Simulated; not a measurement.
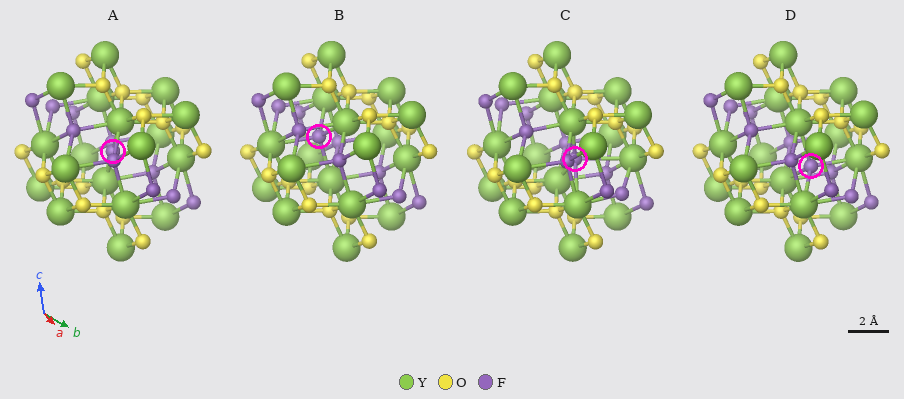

4 geometries from a converged minimum-energy path of a defect cell of composition Y8O8F7 with an F vacancy (23 atoms in the cell), shuffled. Style: ball-and-stick. Shown: the atoms within 5.6 Å of the middle of the path, slightly off an axis. The moving atom is ringed, with any periodic copies. Bonds to atoms that aren't drawn are left out.

Method: DFT PBE, scalar-relativistic, plane waves, PAW. Set-up: plane-wave cutoff 420 eV; k-point mesh 4 × 4 × 4; Gaussian smearing 0.05 eV; 3 movable images; climbing image; force threshold 0.05 eV/Å; iteration limit 60.

> One of them is the converged climbing image. Which?

A. In order along the path, whose images run from 0 to 4: D (image 0, 0.00 eV), C (image 1, +0.18 eV), A (image 2, +0.78 eV), B (image 4, 0.00 eV). It is a vacancy jump: a nearby atom moves into the empty site and leaves its own site empty. An F atom travels furthest, 2.71 Å from end to end, along [−1 −1 0], on a straight line. At the highest image its nearest neighbour (Y) is 2.16 Å away, against 2.50 Å at the start, and the surrounding atoms stand up to 0.06 Å off the mean of their end positions.

Limits of the set-up: the cell has an odd number of electrons but was run without spin polarisation; the periodic images lie only 7.7 Å apart, so the values are limited by the cell's size.

Timing: the PBE path search behind this (23 atoms in its input) took 24 min (wall time) on 4 threads of Arm Neoverse V2, with a peak memory of 4 GiB. Launch command: `dft run input.yaml --threads 4 --pin off --max-ram 9216MiB --backend cpu --events-out ev --progress --plain --runs-dir out`. The host was shared, and the program was a development build.
